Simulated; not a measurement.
## Geometry relaxation of WTe$_{2}$ (part 1 of 2)

The run: geometry relaxation of WTe$_{2}$ (P6₃/mmc, 6 atoms in the cell). Method and program: DFT PBE+D3(BJ), scalar-relativistic, plane waves, PAW, no spin polarisation.

The structure derives from a Materials Project entry. Figures and captions count atoms from 1; the log counts them from 0 in places.

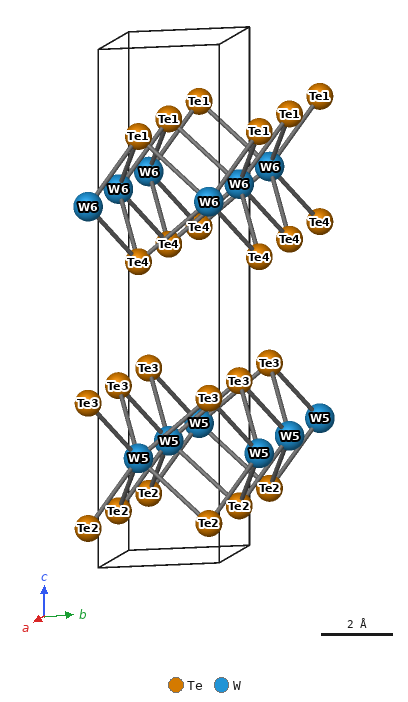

**Figure 1.** The starting structure (ball-and-stick view of the cell of the calculation, repeated 3 × 2 × 1, seen slightly off an axis; atoms are numbered from 1 in the order of the input). An atom can appear more than once, as a periodic image. Near neighbours in the periodic cell (some may lie outside the picture): Te has 3 W at 2.73 Å; W has 6 Te at 2.73 Å.

Key numbers

- outcome: converged
- space group (tolerance 0.01 Å): P6₃/mmc (194)
- electrons treated: 92
- free energy: −48693.0083 eV
- Fermi energy: 13.884 eV
- gap on the k-point mesh: 0.77 eV
- pressure: 0.00 GPa
- final volume: 145.79 Å³
- largest force (length of the vector) at the end: 0.001 eV/Å
- final cell: a = 3.500 Å, b = 3.500 Å, c = 13.743 Å, α = 90.00°, β = 90.00°, γ = 120.00°
- hardware: 4 threads of AMD EPYC (Zen 5), 32 GiB of memory available, shared host
- wall time: 12 s (CPU time 45 s)
- peak memory: 0.78 GiB

Notes

Spin–orbit coupling is left out, which matters for W.

Input
```yaml
crystal:
  lattice:
    - [3.5615466478, 0.0, 0.0]
    - [-1.7807733239, 3.0843898738, 0.0]
    - [0.0, 0.0, 14.8472257]
  atoms:
    - { symbol: Te, position: [0.33333333, 0.66666667, 0.8708151] }
    - { symbol: Te, position: [0.66666667, 0.33333333, 0.1291849] }
    - { symbol: Te, position: [0.66666667, 0.33333333, 0.3708151] }
    - { symbol: Te, position: [0.33333333, 0.66666667, 0.6291849] }
    - { symbol: W, position: [0.33333333, 0.66666667, 0.25] }
    - { symbol: W, position: [0.66666667, 0.33333333, 0.75] }
basis:
  ecutwfc: 420
kpoints:
  mp_grid: { grid: [12, 12, 2] }
hamiltonian:
  xc: pbe
  dispersion: d3bj
scf:
  occupations: { method: gaussian, width: 0.02 }
output:
  forces: true
  stress: true
  eigenvalues: true
relax:
  adjacent_minimum: "off"
  f_tol: 0.005
  max_steps: 80
  cell: { stress_tol: 0.05 }
```

Command:
```bash
dft run input.yaml --threads 4 --pin off --max-ram 10240MiB --backend cpu --events-out ev --progress --plain --runs-dir out
```

What the program printed
```
Engine: dft, x86_64-unknown-linux-gnu
Pseudopotentials: kind: paw
Pseudopotential: Te, paw, valence charge 16, recommended cutoff 420 eV (normal), Te.paw
Pseudopotential: W, paw, valence charge 14, recommended cutoff 420 eV (normal), W.paw
Functional definition: PBE
  parameter kappa = 0.804
  parameter beta = 0.06672455060314922
  exchange = pbe_x(kappa = kappa, mu = beta*pi^2/3)
  correlation = pbe_c(beta = beta)
Crystal: 6 atoms, lattice volume = 163.100 Å³
Basis set: ecut = 420 eV, 3163 PW (Γ), exchange–correlation on 48×48×200 points (8 copies of the dense FFT grid, shifted against one another)
Bands: 56, of which v1, the nominal top of the filled ones, is band 46 counted from 1 (45 counted from 0)
Symmetry: 24 space group operations
Space group: P63/mmc (ITA 194), of the structure as read, at distance tolerance 5.5e-5 Å
k-points: 38 of 288
Non-local potential: Te, projectors of the file, l = 0: 2, l = 1: 2, l = 2: 2, l = 3: 2
Non-local potential: W, projectors of the file, l = 0: 3, l = 1: 2, l = 2: 2, l = 3: 1
PAW form: soft (Blöchl's): semilocal exchange-correlation on the pseudo side does not see the compensation charge
PAW one-centre angular grid: Te, 590 points (default); XC on 64 Gauss nodes
PAW one-centre angular grid: W, 590 points (default); XC on 64 Gauss nodes
Initial density: superposition of atomic densities (neutral atoms: chi_scale 0, normalization atom), corrected by the library's trained network
Initial wavefunctions: pseudopotential atomic-orbital guess
Functional: x = pbe(κ = 0.804, μ = 0.2195149727645171), c = pbe(β = 0.06672455060314922)
SCF iter   1: F=—  HF=-48692.800422 eV  |F-HF|=—  |Δ(HF+E_count)|=         —  Δρ=3.99e-3  dr2=1.27e-2  ethr=1.77e-3  ⟨swp⟩=7.5  Hψ=9382  notcnv=0
preconditioner: auto → Resta (q_TF=auto, 2.480 Å⁻¹)  ε∞=6.2  [insulator: Δε(μ)=0.956 eV  Ē_g=7.618 eV  σ=0.020 eV  W_gap=1.00  n_scr=52 (ndim 8)  ℏωp=17.4 eV  f_vac=0.079  D(μ)=0.00/eV (n_scr^D=0)  ε∞_Penn≈6.2]
SCF iter   2: F=—  HF=-48692.807640 eV  |F-HF|=—  |Δ(HF+E_count)|=   7.22e-3  Δρ=2.28e-3  dr2=3.54e-3  ethr=1.38e-5  ⟨swp⟩=2.1  Hψ=3202  notcnv=0  defer=128
SCF iter   3: F=—  HF=-48692.811686 eV  |F-HF|=—  |Δ(HF+E_count)|=   4.05e-3  Δρ=7.04e-4  dr2=1.87e-3  ethr=3.85e-6  ⟨swp⟩=2.0  Hψ=2936  notcnv=0  defer=128
SCF iter   4: F=—  HF=-48692.811680 eV  |F-HF|=—  |Δ(HF+E_count)|=   5.26e-6  Δρ=1.39e-4  dr2=4.63e-5  ethr=2.03e-6  ⟨swp⟩=2.0  Hψ=2501  notcnv=0  defer=128
SCF iter   5: F=—  HF=-48692.811657 eV  |F-HF|=—  |Δ(HF+E_count)|=   2.36e-5  Δρ=5.16e-5  dr2=7.99e-6  ethr=5.03e-8  ⟨swp⟩=2.0  Hψ=2664  notcnv=0  defer=128
SCF iter   6: F=—  HF=-48692.811666 eV  |F-HF|=—  |Δ(HF+E_count)|=   8.97e-6  Δρ=1.79e-5  dr2=1.14e-6  ethr=8.69e-9  ⟨swp⟩=2.0  Hψ=2671  notcnv=0  defer=128
SCF iter   7: F=—  HF=-48692.811666 eV  |F-HF|=—  |Δ(HF+E_count)|=   4.61e-7  Δρ=6.63e-6  dr2=1.67e-7  ethr=1.24e-9  ⟨swp⟩=2.0  Hψ=2552  notcnv=0  defer=128
SCF iter   8: F=-48692.811666 eV  HF=-48692.811666 eV  |F-HF|=1.51e-9  |Δ(HF+E_count)|=   2.27e-8  Δρ=1.26e-6  dr2=3.04e-9  ethr=1.09e-10  ⟨swp⟩=10.6  Hψ=8466  notcnv=0
SCF 1 converged in 8 iterations: F = -48692.811666 eV  dr2 = 3.04e-9
  greatest PAW one-centre occupation: 0.999 electrons in one spin orbital (limit 2), on the W atom at site 5 (counted from 0), in its partial waves of l = 0
relax step   1: F+E_penalty+E_count = -48692.81166628 eV  Δ(F+E_penalty+E_count) = +0.000e0 eV  max|allowed force component| = 2.617e-1 eV/Å  Δτ_max = 0.0000 Å  P = -1.697 GPa  Ω = 163.100 Å³  (8 SCF iters, dr2 threshold 1.00e-7 eV, accepted)
Crystal: 6 atoms, lattice volume = 142.543 Å³
Basis set: ecut = 420 eV, 2807 PW (Γ), exchange–correlation on 48×48×200 points (8 copies of the dense FFT grid, shifted against one another)
Initial density: handed on by an earlier stage of this run
Initial wavefunctions: those handed on with the density
iter 1 solved again at ethr=1.12e-4 eV; its pass at ethr=3.10e-3 eV (dr2=1.03e-1 eV) is discarded
SCF iter   1: F=—  HF=-48692.823166 eV  |F-HF|=—  |Δ(HF+E_count)|=         —  Δρ=9.79e-3  dr2=1.05e-1  ethr=1.12e-4  ⟨swp⟩=2.1  Hψ=11608  notcnv=0
preconditioner: auto → Resta (q_TF=auto, 2.536 Å⁻¹)  ε∞=6.6  [insulator: Δε(μ)=0.622 eV  Ē_g=7.879 eV  σ=0.020 eV  W_gap=1.00  n_scr=52 (ndim 8)  ℏωp=18.7 eV  f_vac=0.005  D(μ)=0.00/eV (n_scr^D=0)  ε∞_Penn≈6.6]
SCF iter   2: F=—  HF=-48692.811973 eV  |F-HF|=—  |Δ(HF+E_count)|=   1.12e-2  Δρ=5.73e-3  dr2=3.92e-2  ethr=1.12e-4  ⟨swp⟩=2.0  Hψ=2508  notcnv=0
SCF iter   3: F=—  HF=-48692.807610 eV  |F-HF|=—  |Δ(HF+E_count)|=   4.36e-3  Δρ=5.36e-4  dr2=3.86e-4  ethr=4.26e-5  ⟨swp⟩=2.9  Hψ=3156  notcnv=0
SCF iter   4: F=—  HF=-48692.807686 eV  |F-HF|=—  |Δ(HF+E_count)|=   7.54e-5  Δρ=1.85e-4  dr2=6.53e-5  ethr=4.19e-7  ⟨swp⟩=2.5  Hψ=3583  notcnv=0
SCF iter   5: F=—  HF=-48692.807696 eV  |F-HF|=—  |Δ(HF+E_count)|=   1.04e-5  Δρ=4.05e-5  dr2=5.11e-6  ethr=7.09e-8  ⟨swp⟩=2.0  Hψ=2789  notcnv=0
SCF iter   6: F=-48692.807698 eV  HF=-48692.807698 eV  |F-HF|=1.90e-7  |Δ(HF+E_count)|=   1.91e-6  Δρ=1.04e-5  dr2=2.27e-7  ethr=6.52e-10  ⟨swp⟩=7.4  Hψ=8967  notcnv=0
SCF 2 converged in 6 iterations: F = -48692.807698 eV  dr2 = 2.27e-7
relax step   2: F+E_penalty+E_count = -48692.80769823 eV  Δ(F+E_penalty+E_count) = +3.968e-3 eV  max|allowed force component| = 5.534e-1 eV/Å  Δτ_max = 0.1950 Å  P = +0.300 GPa  Ω = 142.543 Å³  energy of the carried Pulay correction = +4.411e-3 eV  (6 SCF iters, dr2 threshold 6.00e-7 eV, rejected (line search))
Crystal: 6 atoms, lattice volume = 154.870 Å³
Basis set: ecut = 420 eV, 3007 PW (Γ), exchange–correlation on 48×48×200 points (8 copies of the dense FFT grid, shifted against one another)
iter 1 solved again at ethr=6.80e-5 eV; its pass at ethr=3.10e-3 eV (dr2=6.25e-2 eV) is discarded
SCF iter   1: F=—  HF=-48692.944474 eV  |F-HF|=—  |Δ(HF+E_count)|=         —  Δρ=6.78e-3  dr2=6.66e-2  ethr=6.80e-5  ⟨swp⟩=2.4  Hψ=11102  notcnv=0
preconditioner: auto → Resta (q_TF=auto, 2.501 Å⁻¹)  ε∞=6.4  [insulator: Δε(μ)=0.902 eV  Ē_g=7.699 eV  σ=0.020 eV  W_gap=1.00  n_scr=52 (ndim 8)  ℏωp=17.9 eV  f_vac=0.039  D(μ)=0.00/eV (n_scr^D=0)  ε∞_Penn≈6.4]
SCF iter   2: F=—  HF=-48692.935477 eV  |F-HF|=—  |Δ(HF+E_count)|=   9.00e-3  Δρ=3.41e-3  dr2=1.56e-2  ethr=6.80e-5  ⟨swp⟩=2.8  Hψ=2817  notcnv=0
SCF iter   3: F=—  HF=-48692.934037 eV  |F-HF|=—  |Δ(HF+E_count)|=   1.44e-3  Δρ=1.80e-3  dr2=3.89e-3  ethr=1.70e-5  ⟨swp⟩=2.1  Hψ=2757  notcnv=0
SCF iter   4: F=—  HF=-48692.933787 eV  |F-HF|=—  |Δ(HF+E_count)|=   2.50e-4  Δρ=2.12e-4  dr2=9.03e-5  ethr=4.23e-6  ⟨swp⟩=2.0  Hψ=2663  notcnv=0
SCF iter   5: F=—  HF=-48692.933846 eV  |F-HF|=—  |Δ(HF+E_count)|=   5.87e-5  Δρ=6.26e-5  dr2=1.07e-5  ethr=9.81e-8  ⟨swp⟩=2.4  Hψ=3436  notcnv=0
SCF iter   6: F=—  HF=-48692.933850 eV  |F-HF|=—  |Δ(HF+E_count)|=   3.74e-6  Δρ=1.92e-5  dr2=2.21e-6  ethr=1.16e-8  ⟨swp⟩=3.0  Hψ=3593  notcnv=0
SCF iter   7: F=—  HF=-48692.933840 eV  |F-HF|=—  |Δ(HF+E_count)|=   1.01e-5  Δρ=4.88e-6  dr2=6.53e-8  ethr=2.40e-9  ⟨swp⟩=2.0  Hψ=2699  notcnv=0
SCF iter   8: F=—  HF=-48692.933840 eV  |F-HF|=—  |Δ(HF+E_count)|=   6.54e-8  Δρ=1.47e-6  dr2=4.51e-9  ethr=7.09e-11  ⟨swp⟩=2.0  Hψ=2805  notcnv=0
SCF iter   9: F=—  HF=-48692.933840 eV  |F-HF|=—  |Δ(HF+E_count)|=   5.94e-9  Δρ=5.02e-7  dr2=3.98e-10  ethr=4.90e-12  ⟨swp⟩=2.0  Hψ=3495  notcnv=0
SCF iter  10: F=-48692.933840 eV  HF=-48692.933840 eV  |F-HF|=4.37e-11  |Δ(HF+E_count)|=  2.62e-10  Δρ=1.37e-7  dr2=4.32e-11  ethr=1.00e-12  ⟨swp⟩=5.7  Hψ=7611  notcnv=0
the search or the solves at the SCF's close seem to have found levels that the self-consistency loop had missed (the run counts 1). By its estimate they hold under 1e-12 electrons; where the run keeps them, the occupations were computed again with them
SCF 3 converged in 10 iterations: F = -48692.933840 eV  dr2 = 4.32e-11
relax step   3: F+E_penalty+E_count = -48692.93383964 eV  Δ(F+E_penalty+E_count) = -1.222e-1 eV  max|allowed force component| = 1.316e-1 eV/Å  Δτ_max = 0.0714 Å  P = -0.864 GPa  Ω = 154.870 Å³  energy of the carried Pulay correction = +1.697e-3 eV  (10 SCF iters, accepted)
Crystal: 6 atoms, lattice volume = 149.732 Å³
Basis set: ecut = 420 eV, 2957 PW (Γ), exchange–correlation on 48×48×200 points (8 copies of the dense FFT grid, shifted against one another)
iter 1 solved again at ethr=9.52e-6 eV; its pass at ethr=3.10e-3 eV (dr2=8.76e-3 eV) is discarded
SCF iter   1: F=—  HF=-48692.990350 eV  |F-HF|=—  |Δ(HF+E_count)|=         —  Δρ=2.77e-3  dr2=8.96e-3  ethr=9.52e-6  ⟨swp⟩=2.6  Hψ=10865  notcnv=0
preconditioner: auto → Resta (q_TF=auto, 2.516 Å⁻¹)  ε∞=6.5  [insulator: Δε(μ)=0.821 eV  Ē_g=7.775 eV  σ=0.020 eV  W_gap=1.00  n_scr=52 (ndim 8)  ℏωp=18.2 eV  f_vac=0.015  D(μ)=0.00/eV (n_scr^D=0)  ε∞_Penn≈6.5]
SCF iter   2: F=—  HF=-48692.989288 eV  |F-HF|=—  |Δ(HF+E_count)|=   1.06e-3  Δρ=1.47e-3  dr2=2.10e-3  ethr=9.52e-6  ⟨swp⟩=2.0  Hψ=2456  notcnv=0
SCF iter   3: F=—  HF=-48692.989198 eV  |F-HF|=—  |Δ(HF+E_count)|=   9.10e-5  Δρ=6.68e-4  dr2=5.64e-4  ethr=2.29e-6  ⟨swp⟩=2.7  Hψ=3277  notcnv=0
SCF iter   4: F=—  HF=-48692.989156 eV  |F-HF|=—  |Δ(HF+E_count)|=   4.13e-5  Δρ=1.02e-4  dr2=2.77e-5  ethr=6.13e-7  ⟨swp⟩=2.0  Hψ=2348  notcnv=0
SCF iter   5: F=—  HF=-48692.989163 eV  |F-HF|=—  |Δ(HF+E_count)|=   7.25e-6  Δρ=4.10e-5  dr2=4.03e-6  ethr=3.02e-8  ⟨swp⟩=2.7  Hψ=3507  notcnv=0
SCF iter   6: F=-48692.989167 eV  HF=-48692.989167 eV  |F-HF|=1.29e-7  |Δ(HF+E_count)|=   3.05e-6  Δρ=1.01e-5  dr2=2.88e-7  ethr=6.52e-10  ⟨swp⟩=7.1  Hψ=8628  notcnv=0
SCF 4 converged in 6 iterations: F = -48692.989167 eV  dr2 = 2.88e-7
relax step   4: F+E_penalty+E_count = -48692.98916664 eV  Δ(F+E_penalty+E_count) = -5.533e-2 eV  max|allowed force component| = 5.097e-2 eV/Å  Δτ_max = 0.0565 Å  P = -0.437 GPa  Ω = 149.732 Å³  energy of the carried Pulay correction = +2.802e-3 eV  (6 SCF iters, dr2 threshold 6.00e-7 eV, accepted)
Crystal: 6 atoms, lattice volume = 143.682 Å³
Basis set: ecut = 420 eV, 2787 PW (Γ), exchange–correlation on 48×48×200 points (8 copies of the dense FFT grid, shifted against one another)
iter 1 solved again at ethr=1.47e-5 eV; its pass at ethr=3.10e-3 eV (dr2=1.35e-2 eV) is discarded
SCF iter   1: F=—  HF=-48693.008435 eV  |F-HF|=—  |Δ(HF+E_count)|=         —  Δρ=3.61e-3  dr2=1.38e-2  ethr=1.47e-5  ⟨swp⟩=2.9  Hψ=11958  notcnv=0
preconditioner: auto → Resta (q_TF=auto, 2.533 Å⁻¹)  ε∞=6.6  [insulator: Δε(μ)=0.733 eV  Ē_g=7.842 eV  σ=0.020 eV  W_gap=1.00  n_scr=52 (ndim 8)  ℏωp=18.6 eV  f_vac=0.005  D(μ)=0.00/eV (n_scr^D=0)  ε∞_Penn≈6.6]
SCF iter   2: F=—  HF=-48693.007054 eV  |F-HF|=—  |Δ(HF+E_count)|=   1.38e-3  Δρ=2.13e-3  dr2=5.39e-3  ethr=1.47e-5  ⟨swp⟩=1.2  Hψ=2156  notcnv=0
SCF iter   3: F=—  HF=-48693.006527 eV  |F-HF|=—  |Δ(HF+E_count)|=   5.27e-4  Δρ=2.25e-4  dr2=9.29e-5  ethr=5.86e-6  ⟨swp⟩=2.1  Hψ=2590  notcnv=0
SCF iter   4: F=—  HF=-48693.006547 eV  |F-HF|=—  |Δ(HF+E_count)|=   2.02e-5  Δρ=9.58e-5  dr2=1.88e-5  ethr=1.01e-7  ⟨swp⟩=2.2  Hψ=3017  notcnv=0
SCF iter   5: F=—  HF=-48693.006555 eV  |F-HF|=—  |Δ(HF+E_count)|=   8.59e-6  Δρ=2.26e-5  dr2=1.23e-6  ethr=2.04e-8  ⟨swp⟩=2.0  Hψ=2801  notcnv=0
SCF iter   6: F=-48693.006556 eV  HF=-48693.006556 eV  |F-HF|=3.37e-8  |Δ(HF+E_count)|=   8.46e-7  Δρ=4.46e-6  dr2=3.00e-8  ethr=6.52e-10  ⟨swp⟩=7.1  Hψ=8498  notcnv=0
SCF 5 converged in 6 iterations: F = -48693.006556 eV  dr2 = 3.00e-8
relax step   5: F+E_penalty+E_count = -48693.00655629 eV  Δ(F+E_penalty+E_count) = -1.739e-2 eV  max|allowed force component| = 4.046e-2 eV/Å  Δτ_max = 0.0744 Å  P = +0.465 GPa  Ω = 143.682 Å³  energy of the carried Pulay correction = +4.151e-3 eV  (6 SCF iters, dr2 threshold 6.00e-7 eV, accepted)
Crystal: 6 atoms, lattice volume = 145.822 Å³
Basis set: ecut = 420 eV, 2835 PW (Γ), exchange–correlation on 48×48×200 points (8 copies of the dense FFT grid, shifted against one another)
iter 1 solved again at ethr=1.30e-6 eV; its pass at ethr=3.10e-3 eV (dr2=1.20e-3 eV) is discarded
SCF iter   1: F=—  HF=-48693.011743 eV  |F-HF|=—  |Δ(HF+E_count)|=         —  Δρ=1.11e-3  dr2=1.22e-3  ethr=1.30e-6  ⟨swp⟩=2.9  Hψ=11878  notcnv=0
preconditioner: auto → Resta (q_TF=auto, 2.527 Å⁻¹)  ε∞=6.6  [insulator: Δε(μ)=0.772 eV  Ē_g=7.798 eV  σ=0.020 eV  W_gap=1.00  n_scr=52 (ndim 8)  ℏωp=18.5 eV  f_vac=0.011  D(μ)=0.00/eV (n_scr^D=0)  ε∞_Penn≈6.6]
SCF iter   2: F=—  HF=-48693.011606 eV  |F-HF|=—  |Δ(HF+E_count)|=   1.37e-4  Δρ=6.21e-4  dr2=3.74e-4  ethr=1.30e-6  ⟨swp⟩=1.1  Hψ=2133  notcnv=0
SCF iter   3: F=—  HF=-48693.011594 eV  |F-HF|=—  |Δ(HF+E_count)|=   1.17e-5  Δρ=1.99e-4  dr2=1.31e-4  ethr=4.06e-7  ⟨swp⟩=2.7  Hψ=3451  notcnv=0
SCF iter   4: F=—  HF=-48693.011584 eV  |F-HF|=—  |Δ(HF+E_count)|=   1.05e-5  Δρ=5.38e-5  dr2=6.62e-6  ethr=1.43e-7  ⟨swp⟩=2.0  Hψ=2301  notcnv=0
SCF iter   5: F=—  HF=-48693.011586 eV  |F-HF|=—  |Δ(HF+E_count)|=   2.09e-6  Δρ=1.79e-5  dr2=7.81e-7  ethr=7.20e-9  ⟨swp⟩=2.0  Hψ=2630  notcnv=0
SCF iter   6: F=-48693.011586 eV  HF=-48693.011586 eV  |F-HF|=5.24e-10  |Δ(HF+E_count)|=   5.96e-7  Δρ=5.03e-6  dr2=8.96e-8  ethr=6.52e-10  ⟨swp⟩=6.3  Hψ=7881  notcnv=0
SCF 6 converged in 6 iterations: F = -48693.011586 eV  dr2 = 8.96e-8
relax step   6: F+E_penalty+E_count = -48693.01158621 eV  Δ(F+E_penalty+E_count) = -5.030e-3 eV  max|allowed force component| = 4.162e-3 eV/Å  Δτ_max = 0.0240 Å  P = -0.023 GPa  Ω = 145.822 Å³  energy of the carried Pulay correction = +3.668e-3 eV  (6 SCF iters, dr2 threshold 6.00e-7 eV, accepted)
Crystal: 6 atoms, lattice volume = 145.786 Å³
iter 1 solved again at ethr=1.28e-9 eV; its pass at ethr=3.10e-3 eV (dr2=1.18e-6 eV) is discarded
SCF iter   1: F=—  HF=-48693.011598 eV  |F-HF|=—  |Δ(HF+E_count)|=         —  Δρ=2.34e-5  dr2=1.14e-6  ethr=1.28e-9  ⟨swp⟩=3.0  Hψ=9866  notcnv=0
preconditioner: auto → Resta (q_TF=auto, 2.527 Å⁻¹)  ε∞=6.6  [insulator: Δε(μ)=0.771 eV  Ē_g=7.802 eV  σ=0.020 eV  W_gap=1.00  n_scr=52 (ndim 8)  ℏωp=18.5 eV  f_vac=0.009  D(μ)=0.00/eV (n_scr^D=0)  ε∞_Penn≈6.6]
SCF iter   2: F=—  HF=-48693.011600 eV  |F-HF|=—  |Δ(HF+E_count)|=   2.33e-6  Δρ=1.27e-5  dr2=2.80e-7  ethr=1.24e-9  ⟨swp⟩=1.1  Hψ=2132  notcnv=0
SCF iter   3: F=—  HF=-48693.011600 eV  |F-HF|=—  |Δ(HF+E_count)|=   3.15e-8  Δρ=2.10e-6  dr2=6.96e-9  ethr=3.04e-10  ⟨swp⟩=2.0  Hψ=2526  notcnv=0
iter 4 did not close the SCF: its close was put off for the readings that it lacked (scf_convergence_deferred on its scf_iter line)
SCF iter   4: F=-48693.011600 eV  HF=-48693.011600 eV  |F-HF|=1.89e-10  |Δ(HF+E_count)|=  2.18e-11  Δρ=5.00e-7  dr2=4.88e-10  ethr=7.56e-12  ⟨swp⟩=2.9  Hψ=3678  notcnv=0
iter 5 did not close the SCF: its close was put off for the readings that it lacked (scf_convergence_deferred on its scf_iter line)
SCF iter   5: F=-48693.011600 eV  HF=-48693.011600 eV  |F-HF|=7.28e-12  |Δ(HF+E_count)|=    0.00e0  Δρ=1.34e-7  dr2=2.56e-11  ethr=1.00e-12  ⟨swp⟩=2.8  Hψ=3642  notcnv=0
SCF iter   6: F=-48693.011600 eV  HF=-48693.011600 eV  |F-HF|=7.28e-12  |Δ(HF+E_count)|=  7.28e-12  Δρ=2.85e-8  dr2=1.67e-12  ethr=1.00e-12  ⟨swp⟩=1.9  Hψ=4771  notcnv=0
SCF 7 converged in 6 iterations: F = -48693.011600 eV  dr2 = 1.67e-12
```
